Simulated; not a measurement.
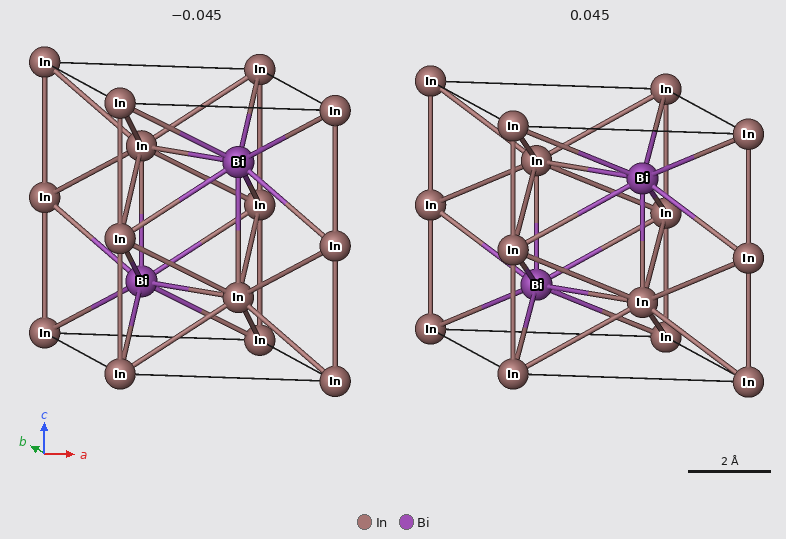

Crystalline In2Bi (set up in P6_3/mmc), under biaxial strain in the a–b plane (c relaxed, atoms fixed by symmetry), with energies (extrapolated to zero smearing) counted from the relaxed crystal, which is the row at zero. The picture shows the first and the last member. Style: ball-and-stick. Shown: the cell of the calculation, slightly off an axis.

Computed with an electronic-structure code: DFT r2SCAN, scalar-relativistic, plane waves, PAW. Settings: plane-wave cutoff 500 eV; k-point mesh 6 × 6 × 6; occupations gaussian; smearing width 0.1 eV; no spin polarisation; force threshold 0.008 eV/Å.

| strain | energy (meV/atom) | a (Å) | c (Å) |
| --- | --- | --- | --- |
| −0.045 | 10.19 | 5.387 | 6.823 |
| −0.03 | 4.01 | 5.472 | 6.661 |
| −0.015 | ? | ? | ? |
| 0.0 | 0.00 | 5.641 | 6.359 |
| 0.015 | 2.05 | 5.726 | 6.297 |
| 0.03 | 10.00 | 5.810 | 6.267 |
| 0.045 | 23.87 | 5.895 | 6.246 |

One row is withheld. What does the calculation give there?

A parabola through three neighbouring rows (−0.045, −0.03, 0.0) gives, with Lagrange weights, (−0.3333)(10.19) + (1.0000)(4.01) + (0.3333)(0.00) = 0.61 meV/atom. The calculation gives 1.88 meV/atom (a = 5.557 Å, c = 6.484 Å). The estimate is 1.27 meV/atom too low. The miss is large: three rows don't fix the curve here, or the series isn't smooth. From the first member to the last: Bi–In 3.110 → 3.404 Å, In–In 3.411 → 3.123 Å, Bi–In 3.411 → 3.123 Å.

The whole series:

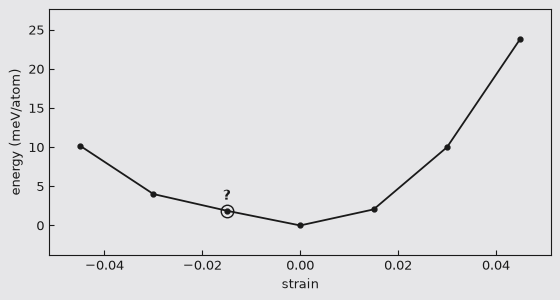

Whether another phase lies lower wasn't checked.

Wall time of the runs with 6 atoms in the input, where recorded: r2SCAN single point, 26 s; r2SCAN cell relaxation (6 runs), 83 s to 3.6 min each. They ran on one thread of Arm Neoverse V2. Launch command: `dft run input.yaml --threads 1 --pin off --max-ram 2560MiB --backend cpu --events-out ev --progress --plain --runs-dir out`. The times give a sense of scale, and aren't a controlled comparison. The hosts were shared, and the program was a development build.
